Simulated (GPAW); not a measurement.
```
Se Zn
1.0
     5.66760    0.00000    0.00000
     0.00000    0.00000   -5.66760
     0.00000    5.66760    0.00000
Se Zn
4 4
Cartesian
  4.2507 1.4169 -4.2507
  1.4169 4.2507 -4.2507
  1.4169 1.4169 -1.4169
  4.2507 4.2507 -1.4169
  2.8338 0.0000 -2.8338
  0.0000 2.8338 -2.8338
  0.0000 0.0000 0.0000
  2.8338 2.8338 0.0000
```

Space group F-43m; computed pressure about 5 GPa in this cell.

Theory: Kohn-Sham DFT of a periodic cell, RPBE, GPAW PAW data sets (gpaw-data 1.2.1) (GPAW 26.7.0).

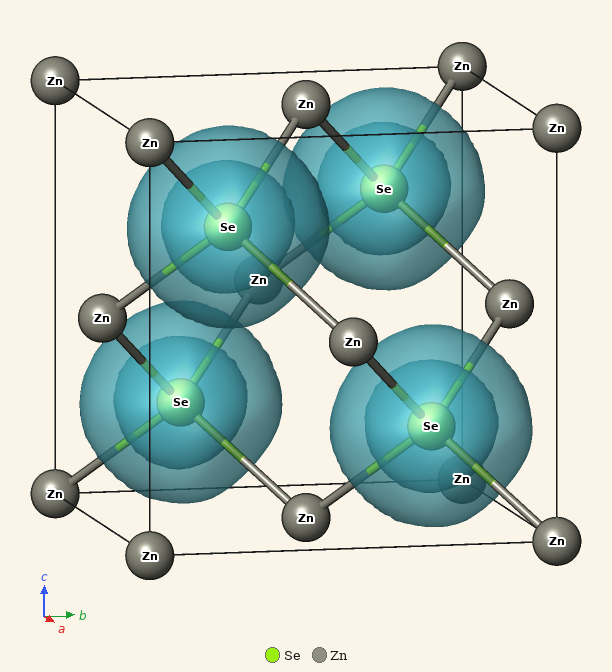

ZnSe. Isosurface of the ELF at 0.6 (cyan), seen slightly off an axis. Core shells and regions of very low density are left out. Sticks mark near contacts.

Core electrons are frozen (PAW), and the valence fields are smoothed inside the atomic spheres.

Q: Identify the bonds, lone pairs and shells in this picture.

A: At this value the surface marks out four regions wrapped around Se (the valence shell of each), counted in one cell of 8 atoms. Regions shared between cells count once. Profiles from the grid: Zn–Se (2.45 Å): the ELF is about 0.60 at the midpoint.

Timing: the RPBE band structure behind this (2 atoms in its input) took 58 s (wall time) on one thread of Intel Xeon Platinum 8259CL (Skylake/Cascade Lake). The host was shared, so the time is rough.
